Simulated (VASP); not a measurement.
# Al2Cu: 7 runs along one coordinate

System: Al2Cu (3 atoms in the cell).
Method: Kohn-Sham DFT of a periodic cell, PBEsol, VASP PAW PBE potentials, recommended, no spin polarisation (VASP 6.6.1).

The 7 runs differ only in the geometry, by an even scaling of the cell at fixed fractional positions. The structure derives from a Materials Project entry.

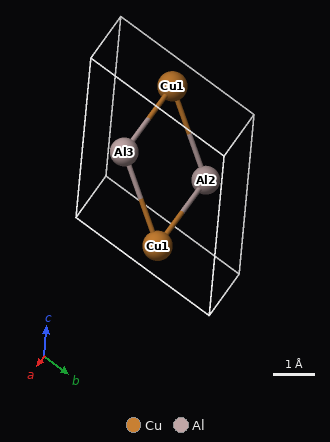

Figure 1. The structure of run 4 (ball-and-stick view of the cell of the calculation, seen slightly off an axis; atoms are numbered from 1 in the order of the input). An atom can appear more than once, as a periodic image.

**INCAR of run 4**
```
PREC     = Accurate       # precision mode
ENCUT    = 520            # plane-wave cutoff, eV
EDIFF    = 1E-7           # SCF threshold, eV
ISMEAR   = -1             # smearing method
SIGMA    = 0.05           # smearing width, eV
LREAL    = False          # projectors in reciprocal space
LASPH    = True           # aspherical terms in the spheres
NELM     = 60             # most SCF steps
ALGO     = Normal         # electronic algorithm
ISIF     = 2              # what is computed and relaxed
LWAVE    = False          # write WAVECAR
LCHARG   = True           # write CHGCAR
GGA      = PS             # functional
LELF     = True           # ELF
LVHAR    = True         
NBANDS   = 16             # bands
```

**KPOINTS of run 4**
```
Automatic mesh
0
Gamma
  9 9 9
```

**POSCAR of run 4**
```
Al2Cu
1.0
   -2.0303375000      2.0303375000      2.8510940000
    2.0303375000     -2.0303375000      2.8510940000
    2.0303375000      2.0303375000     -2.8510940000
Cu Al
1 2
Direct
    0.5000000000      0.5000000000      0.0000000000
    0.2500000000      0.7500000000      0.5000000000
    0.7500000000      0.2500000000      0.5000000000
```

Command:
```bash
cat potpaw_PBE.64/Cu/POTCAR potpaw_PBE.64/Al/POTCAR > POTCAR
mpirun -np 1 vasp_std > vasp.out
```

Run 5 has the same physical settings and fractional positions; its lattice vectors (Å) are:
```
  -2.043784    2.043784    2.869976
   2.043784   -2.043784    2.869976
   2.043784    2.043784   -2.869976
```

**Results, with one run withheld**

| run | volume per atom (Å³) | free energy per atom, from the lowest run given (meV) | pressure (GPa) |
| --- | --- | --- | --- |
| 1 | 14.730 | 21.62 | 7.46 |
| 2 | 15.044 | 9.53 | 4.72 |
| 3 | 15.357 | 2.50 | 2.33 |
| 4 | 15.671 | 0.00 | 0.12 |
| 5 | 15.984 | ? | ? |
| 6 | 16.297 | 6.78 | −3.64 |
| 7 | 16.611 | 15.26 | −5.21 |

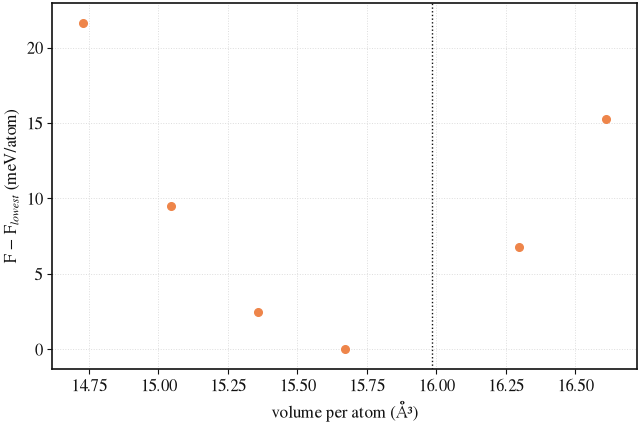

Figure 2. Free energy per atom of the runs given; the dotted line marks run 5.

Fit the runs given and predict run 5.

A cubic polynomial in V^(−2/3) (the Birch–Murnaghan form), fitted to the 6 runs given, misses them by at most 0.01 meV per atom. With x = V^(−2/3) − 0.16020 Å⁻², it reads F = 0.21648 + 639.56 x + 4.4701e+05 x² + 6.3383e+05 x³ (meV per atom). At run 5 it gives 1.57 meV per atom, and the run itself gives 1.57. The slope of the fit gives a pressure −dF/dV of −1.77 GPa there, and the run prints −1.87 GPa. The two needn't agree exactly: the fit is approximate, and the printed stress carries an error of its own. The fit has its minimum at 15.701 Å³ per atom, where V d²F/dV² gives 103 GPa. Cell shape and fractional positions are held, so this is the stiffness under even scaling; the relaxed bulk modulus wasn't computed.

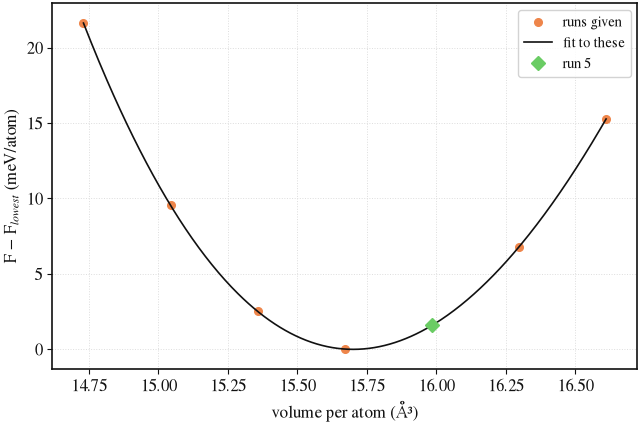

Figure 3. The fit and the withheld run.

**OSZICAR and lines of OUTCAR (run 5)**
```
N       E                     dE             d eps       ncg     rms          rms(c)
DAV:   1     0.598493103667E+02    0.59849E+02   -0.68442E+03  2408   0.112E+03
DAV:   2    -0.129669619111E+02   -0.72816E+02   -0.64473E+02  2552   0.199E+02
DAV:   3    -0.155336835148E+02   -0.25667E+01   -0.25115E+01  3264   0.423E+01
DAV:   4    -0.155889519496E+02   -0.55268E-01   -0.55247E-01  2760   0.531E+00
DAV:   5    -0.155920014277E+02   -0.30495E-02   -0.30494E-02  3768   0.144E+00    0.159E+01
DAV:   6    -0.182962107150E+02   -0.27042E+01   -0.49864E+01  2680   0.228E+02    0.131E+01
DAV:   7    -0.132375990893E+02    0.50586E+01   -0.12472E+01  2984   0.765E+01    0.280E+00
DAV:   8    -0.130289682614E+02    0.20863E+00   -0.12196E+00  3456   0.307E+01    0.154E+00
DAV:   9    -0.130024035904E+02    0.26565E-01   -0.12763E-01  3776   0.680E+00    0.290E-01
DAV:  10    -0.130046649369E+02   -0.22613E-02   -0.32344E-03  3384   0.155E+00    0.406E-01
DAV:  11    -0.130015751544E+02    0.30898E-02   -0.10385E-02  3072   0.351E+00    0.772E-02
DAV:  12    -0.130015600188E+02    0.15136E-04   -0.55534E-04  3656   0.296E-01    0.542E-02
DAV:  13    -0.130015174765E+02    0.42542E-04   -0.36136E-05  3280   0.200E-01    0.238E-02
DAV:  14    -0.130015070527E+02    0.10424E-04   -0.30001E-05  3312   0.165E-01    0.122E-03
DAV:  15    -0.130015073919E+02   -0.33927E-06   -0.26761E-06  3624   0.164E-02    0.426E-03
DAV:  16    -0.130015073345E+02    0.57396E-07   -0.83593E-08  1568   0.978E-03
   1 F= -.13001507E+02 E0= -.12995018E+02  d E =-.129795E-01
[... from OUTCAR:]
  free energy    TOTEN  =       -13.00150733 eV
  energy without entropy =      -12.98852784  energy(sigma->0) =      -12.99501759
 E-fermi :   6.8697     XC(G=0): -10.5464     alpha+bet :-13.5440
  free  energy   TOTEN  =       -13.0015073345 eV
  energy  without entropy=      -12.9885278413  energy(sigma->0) =      -12.99501759
```

Wall-clock times with 3 atoms in the input: PBEsol equation of state (5 runs), 60 to 94 s each; PBEsol single point, 90 s. They ran on one MPI rank of Intel Xeon Platinum 8488C (Sapphire Rapids). The times give a sense of scale, and aren't a controlled comparison. The hosts were shared with other jobs, which can slow a run.
